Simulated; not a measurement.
System: BaAs$_{2}$Rh$_{2}$.

Input file:

```
crystal:
  lattice:
    - [-2.0306114045, 2.0306114045, 6.530150366]
    - [2.0306114045, -2.0306114045, 6.530150366]
    - [2.0306114045, 2.0306114045, -6.530150366]
  atoms:
    - { symbol: Ba, position: [0.0, 0.0, 0.0] }
    - { symbol: As, position: [0.35475917, 0.35475917, 0.0] }
    - { symbol: As, position: [0.64524083, 0.64524083, 0.0] }
    - { symbol: Rh, position: [0.75, 0.25, 0.5] }
    - { symbol: Rh, position: [0.25, 0.75, 0.5] }
basis:
  ecutwfc: 420
kpoints:
  mp_grid: { grid: [12, 12, 12] }
hamiltonian:
  xc: pbe
scf:
  occupations: { method: gaussian, width: 0.1 }
output:
  forces: true
  stress: true
  eigenvalues: true
  write_density: true
  write_potential: true
  elf: true
  volumetric_format: npy
relax:
  adjacent_minimum: "off"
  f_tol: 0.005
  max_steps: 80
  cell: { stress_tol: 0.05 }
```

Run with:

```sh
dft run input.yaml --threads 2 --pin off --max-ram 5120MiB --backend cpu --events-out ev --progress --plain --runs-dir out
```

Below, planes, directions and counts refer to the conventional cell (a = 4.09 Å, b = 4.09 Å, c = 12.97 Å, α = 90.00°, β = 90.00°, γ = 90.00°).

The fields are those of the relaxed geometry.

Space group I4/mmm; a cell that goes back to a database of computed crystals (as listed there, or changed since), not necessarily the ambient phase; computed without spin polarisation.

All numbers below come from an electronic-structure code, DFT PBE, scalar-relativistic, plane waves, PAW.

Predict the valence pseudo-density and electron localisation function between the atoms.

Answer. As–Rh (2.47 Å): ρ at the midpoint is about 0.53 e/Å³; the ELF is about 0.40 at the midpoint.

Metal or insulator at this level of theory?

Answer. It is metallic or semimetallic at this level of theory: no gap opens.

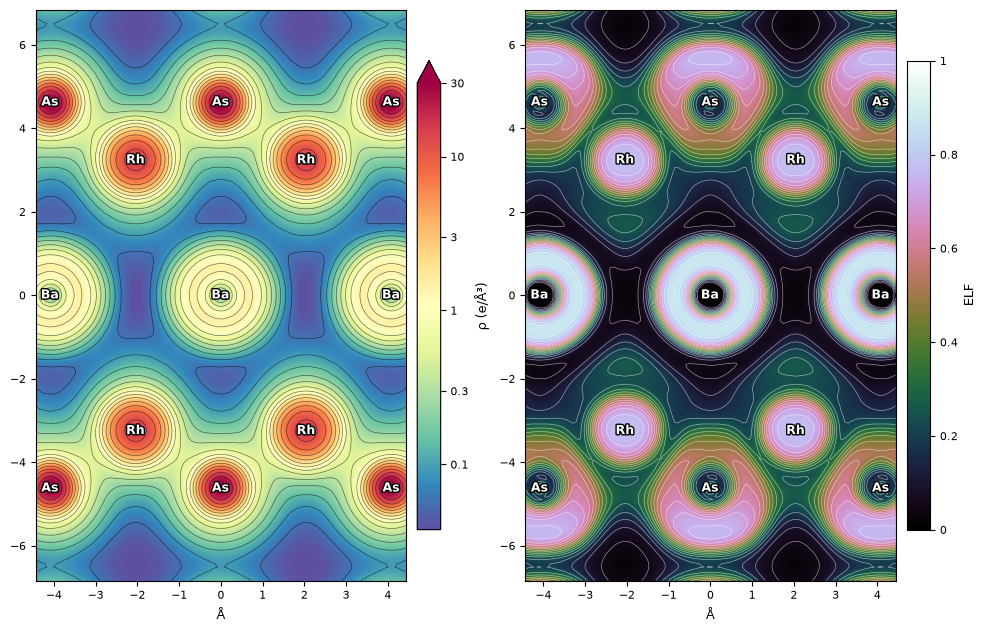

Computed valence pseudo-density and electron localisation function on the (010) plane of the conventional cell, in this order. 

Core electrons are frozen (PAW), and the valence fields are smoothed inside the atomic spheres.

Run time: a run of the PBE cell relaxation behind this (5 atoms in its input) needed 6.2 min on 2 threads of AMD EPYC (Zen 3), with a peak memory of 0.89 GiB. The host was shared with other jobs. The program was a development build.
